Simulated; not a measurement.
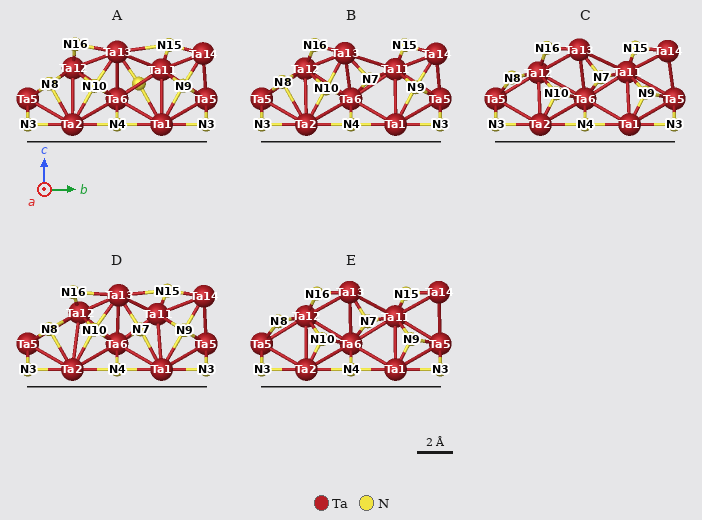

5 geometries from one constrained relaxation of a slab of composition TaN (cut from the P6/mmm phase), in shuffled order. Style: ball-and-stick. Shown: the 2 × 1 repeat of the cell, outlined in the plane, without the vacuum, along the a axis.

Case: upper atoms moved at random (sigma 0.25 Å), then relaxed. The slab is the (1 0 0) face of TaN. 6 atoms are held fixed.

Method: DFT PBEsol, scalar-relativistic, plane waves, PAW. Set-up: plane-wave cutoff 420 eV; k-point mesh 12 × 4 × 1; occupations gaussian; smearing width 0.1 eV; no spin polarisation; dipole correction; atoms relaxed in a fixed cell; force threshold 0.02 eV/Å; at most 90 steps.

**Order the frames from highest to lowest energy.**

D, A, B, C, E. They are steps 0, 2, 4, 6, 11, at +9.236 eV per cell of the calculation, +4.187 eV per cell of the calculation, +2.449 eV per cell of the calculation, +0.596 eV per cell of the calculation relative to the last. The largest moves, 0.65 Å, are those of N9 and N10. N9 goes at 38° to the normal (−c side). Largest moves by element: N 0.65 Å, Ta 0.55 Å. The cell stays as it was. Among the contacts that change: N9–Ta14 2.299 → 3.173 Å, Ta13–N16 2.687 → 1.912 Å, N10–Ta13 2.488 → 3.179 Å, Ta1–N9 2.638 → 1.993 Å. Near contacts open, among them: N9–Ta14 (2.30 → 3.17 Å). Among the angles between lasting bonds that change: Ta12–N16–Ta13 71.1° → 109.6°, Ta5–N9–Ta11 177.4° → 146.1°, Ta12–N16–Ta13 81.4° → 109.6°. The energy falls by 9.236 eV per cell of the calculation in 10 accepted moves (11 points after the start). The largest force component left free by the constraints goes from 7.9 to 0.0098 eV/Å. 1 step only repeated the SCF at the same geometry. Cost: 4.5 min on 4 threads of Intel(R) Xeon(R) 6975P-C (Granite Rapids), with other jobs on the host, peak memory 2 GiB.
